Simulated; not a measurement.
# What a change does: single-point calculation on CdO

System: CdO (Fm-3m, 2 atoms in the cell).
Method of the first run: DFT, PBE, all-electron LAPW, scalar-relativistic, no spin polarisation.

The structure derives from an entry of the Crystallography Open Database. Text and figures count atoms from 1; the logs count them from 0 in places.

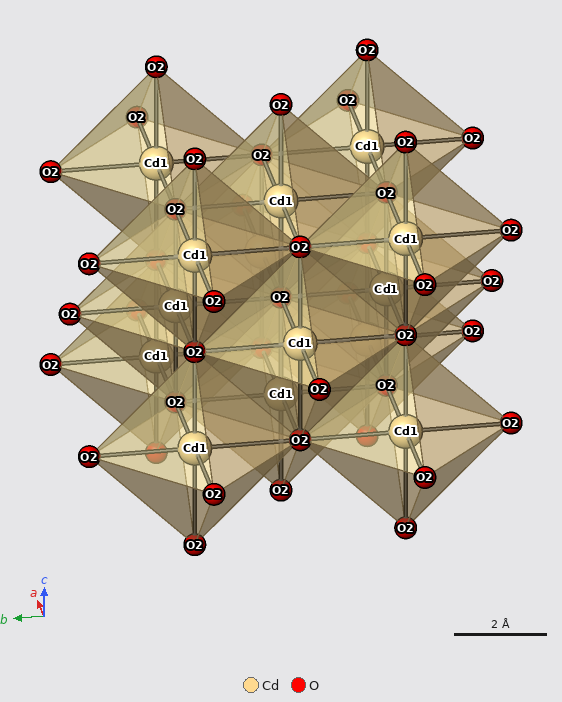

**Figure 1.** The structure as given in the input (polyhedral view of the cell 4 times as large as that of the calculation, set on its symmetry axes, seen at an oblique angle; polyhedra are completed across the faces of the cell; atoms are numbered from 1 in the order of the input). An atom can appear more than once, as a periodic image.

**Input, the first run**
```yaml
crystal:
  lattice:
    - [0.0, 2.34815, 2.34815]
    - [2.34815, 0.0, 2.34815]
    - [2.34815, 2.34815, 0.0]
  atoms:
    - { symbol: Cd, position: [0.0, 0.0, 0.0] }
    - { symbol: O, position: [0.5, 0.5, 0.5] }
kpoints:
  mp_grid: { grid: [11, 11, 11] }
scf:
  occupations: { method: fermi_dirac, width: 0.02 }
hamiltonian:
  xc: pbe
  pseudopotentials: { kind: all_electron, lapw: { basis_error: 0.0005 } }
output:
  forces: true
  stress: true
  eigenvalues: true
basis:
  ecutwfc: 220
```

Command:
```bash
dft run input.yaml --threads 1 --pin off --max-ram 2048MiB --backend cpu --events-out ev --progress --plain --runs-dir out
```

Hardware: 1 thread of AMD EPYC (Zen 3), 32 GiB of memory available, shared host.

**Output, shortened to warnings, some set-up lines, iterations and results (the first run)**
```
Basis set: ecut = 220.00000000000003 eV, 181 PW (Γ), exchange–correlation at level 2
Symmetry: 48 space group operations
k-points: 56 of 1331
Initial density: superposition of atomic densities (chi_scale 0.1, normalization cell, long waves kept (reshape's long-wave potential 0.00 eV rms))
[...]
SCF iter   1: F=—  HF=-154285.140910 eV  |F-HF|=—  |Δ(HF+E_count)|=         —  Δρ=9.59e-2  dr2=3.28e0  ethr=8.63e-3  ⟨swp⟩=2.0  Hψ=7507  notcnv=0
SCF iter   2: F=—  HF=-154284.333295 eV  |F-HF|=—  |Δ(HF+E_count)|=   8.08e-1  Δρ=4.72e-2  dr2=6.58e-1  ethr=8.63e-3  ⟨swp⟩=3.0  Hψ=3866  notcnv=0
SCF iter   3: F=—  HF=-154283.363225 eV  |F-HF|=—  |Δ(HF+E_count)|=   9.70e-1  Δρ=1.49e-2  dr2=8.18e-2  ethr=1.73e-3  ⟨swp⟩=3.0  Hψ=4121  notcnv=0
SCF iter   4: F=—  HF=-154283.350325 eV  |F-HF|=—  |Δ(HF+E_count)|=         —  Δρ=2.85e-3  dr2=2.99e-3  ethr=7.86e-6  ⟨swp⟩=2.0  Hψ=6553  notcnv=0
SCF iter   5: F=—  HF=-154283.346336 eV  |F-HF|=—  |Δ(HF+E_count)|=   3.99e-3  Δρ=1.59e-3  dr2=9.02e-4  ethr=7.86e-6  ⟨swp⟩=2.0  Hψ=3715  notcnv=0
SCF iter   6: F=—  HF=-154283.345886 eV  |F-HF|=—  |Δ(HF+E_count)|=   4.50e-4  Δρ=1.96e-4  dr2=1.25e-5  ethr=2.37e-6  ⟨swp⟩=2.0  Hψ=3698  notcnv=0
SCF iter   7: F=-154283.345877 eV  HF=-154283.345877 eV  |F-HF|=5.28e-8  |Δ(HF+E_count)|=   9.04e-6  Δρ=1.21e-5  dr2=2.83e-8  ethr=3.30e-8  ⟨swp⟩=2.0  Hψ=3697  notcnv=0
SCF 1 converged in 7 iterations: F = -154283.345877 eV  dr2 = 2.83e-8
the basis misses lapw.basis_error, or isn't shown to meet it; the report's basis errors tell why
SCF converged after 7 iterations
Free energy (F): -154283.345877 eV
Harris-Foulkes:  -154283.345877 eV  (|F-HF|=5.28e-8)
Internal energy: -154283.345726 eV  (E = F + TS)
E sigma→0 (E₀):  -154283.345802 eV
Entropy (-TS):   -0.000151 eV (-0.075 meV/atom)
Fermi energy:    13.752385 eV
--- Per-component energies (eV) ---
  E_band       = -5047.546187
  E_kinetic    = 161522.638829
  E_xc         = -4443.504232
  E_electrostatic = -311362.480323  (all electrons and nuclei)
  E_smearing   = -0.000151  (= −TS)
  E_closure    = 0.000000  (closes the sum)
  E_atoms      = -154275.600110  (free atoms, spherical and without spin; not in F)
  Σ components = -154283.345877   (vs F -154283.345877, Δ=0.00e0)
  Basis errors (estimates in eV, not in F): energy 4.3e-3 per atom: plane waves 4.3e-3 (3.3e-3 summed), levels above the bands 3.1e-290, relativity 1.1e-8, radial functions 1.7e-5, core shells 4.4e-8; eigenvalues (radial functions only) 5.6e-5; not estimated: angular momenta, meshes, grids; target …
--- Forces (eV/Å), atoms counted from 1 ---
  atom   1  Cd    -0.00000000     0.00000000     0.00000000
  atom   2  O      0.00000000    -0.00000000    -0.00000000
  max |Σ_I F_I| component: 1.35e-30 eV/Å
--- Stress (GPa, compression-positive) ---
        6.384585      -0.000000      -0.000000
       -0.000000       6.384585      -0.000000
       -0.000000      -0.000000       6.384585
  P = ⅓ Tr σ = 6.3846 GPa (63.846 kbar)
```

The second run used a changed input.

**The two runs side by side**

```csv
quantity,the first run,the second run
outcome,converged,converged
free energy per atom (eV),−77141.6729,−77141.6589
pressure (GPa),6.38,6.55
largest force (eV/Å),0.000,0.000
SCF iterations,7,7
irreducible k-points,56,56
plane waves at Γ,181,137
wall time (shared host),11 s,7.9 s
```

Which change of the input explains these differences?

The change (lines with − go, lines with + come):
```diff
-  ecutwfc: 220
+  ecutwfc: 180
```

The free energy of the second run is 14.0 meV per atom higher, which measures how much it depends on this numerical setting. The pressure goes from 6.38 to 6.55 GPa. The number of SCF iterations is the same. The plane waves at Γ go from 181 to 137.

**Output, shortened to warnings, some set-up lines, iterations and results (the second run)**
```
Basis set: ecut = 180 eV, 137 PW (Γ), exchange–correlation at level 2
Symmetry: 48 space group operations
k-points: 56 of 1331
Initial density: superposition of atomic densities (chi_scale 0.1, normalization cell, long waves kept (reshape's long-wave potential 0.00 eV rms))
[...]
SCF iter   1: F=—  HF=-154285.109555 eV  |F-HF|=—  |Δ(HF+E_count)|=         —  Δρ=9.55e-2  dr2=3.27e0  ethr=8.62e-3  ⟨swp⟩=2.0  Hψ=7485  notcnv=0
SCF iter   2: F=—  HF=-154284.303556 eV  |F-HF|=—  |Δ(HF+E_count)|=   8.06e-1  Δρ=4.69e-2  dr2=6.56e-1  ethr=8.62e-3  ⟨swp⟩=3.0  Hψ=3863  notcnv=0
SCF iter   3: F=—  HF=-154283.335043 eV  |F-HF|=—  |Δ(HF+E_count)|=   9.69e-1  Δρ=1.49e-2  dr2=8.18e-2  ethr=1.73e-3  ⟨swp⟩=3.0  Hψ=4099  notcnv=0
SCF iter   4: F=—  HF=-154283.322329 eV  |F-HF|=—  |Δ(HF+E_count)|=         —  Δρ=2.82e-3  dr2=2.96e-3  ethr=7.78e-6  ⟨swp⟩=2.0  Hψ=6550  notcnv=0
SCF iter   5: F=—  HF=-154283.318362 eV  |F-HF|=—  |Δ(HF+E_count)|=   3.97e-3  Δρ=1.57e-3  dr2=8.93e-4  ethr=7.78e-6  ⟨swp⟩=2.0  Hψ=3708  notcnv=0
SCF iter   6: F=—  HF=-154283.317916 eV  |F-HF|=—  |Δ(HF+E_count)|=   4.46e-4  Δρ=1.98e-4  dr2=1.27e-5  ethr=2.35e-6  ⟨swp⟩=2.0  Hψ=3698  notcnv=0
SCF iter   7: F=-154283.317895 eV  HF=-154283.317895 eV  |F-HF|=5.44e-8  |Δ(HF+E_count)|=   2.12e-5  Δρ=1.22e-5  dr2=2.86e-8  ethr=3.34e-8  ⟨swp⟩=2.0  Hψ=3697  notcnv=0
SCF 1 converged in 7 iterations: F = -154283.317895 eV  dr2 = 2.86e-8
the basis misses lapw.basis_error, or isn't shown to meet it; the report's basis errors tell why
SCF converged after 7 iterations
Free energy (F): -154283.317895 eV
Harris-Foulkes:  -154283.317895 eV  (|F-HF|=5.44e-8)
Internal energy: -154283.317744 eV  (E = F + TS)
E sigma→0 (E₀):  -154283.317819 eV
Entropy (-TS):   -0.000151 eV (-0.076 meV/atom)
Fermi energy:    13.752241 eV
--- Per-component energies (eV) ---
  E_band       = -5047.545048
  E_kinetic    = 161522.689574
  E_xc         = -4443.500703
  E_electrostatic = -311362.506615  (all electrons and nuclei)
  E_smearing   = -0.000151  (= −TS)
  E_closure    = 0.000000  (closes the sum)
  E_atoms      = -154275.600110  (free atoms, spherical and without spin; not in F)
  Σ components = -154283.317895   (vs F -154283.317895, Δ=0.00e0)
  Basis errors (estimates in eV, not in F): energy 1.8e-2 per atom: plane waves 1.8e-2 (1.4e-2 summed), levels above the bands 2.9e-290, relativity 9.7e-9, radial functions 1.7e-5, core shells 4.4e-8; eigenvalues (radial functions only) 5.6e-5; not estimated: angular momenta, meshes, grids; target …
--- Forces (eV/Å), atoms counted from 1 ---
  atom   1  Cd     0.00000000     0.00000000    -0.00000000
  atom   2  O      0.00000000    -0.00000000    -0.00000000
  max |Σ_I F_I| component: 2.14e-30 eV/Å
--- Stress (GPa, compression-positive) ---
        6.547011       0.000000      -0.000000
        0.000000       6.547011       0.000000
       -0.000000       0.000000       6.547011
  P = ⅓ Tr σ = 6.5470 GPa (65.470 kbar)
```

For the first run: The cell is under a pressure of 6.4 GPa at this level, so it is not at its equilibrium volume. For the second run: The cell is under a pressure of 6.5 GPa at this level, so it is not at its equilibrium volume.
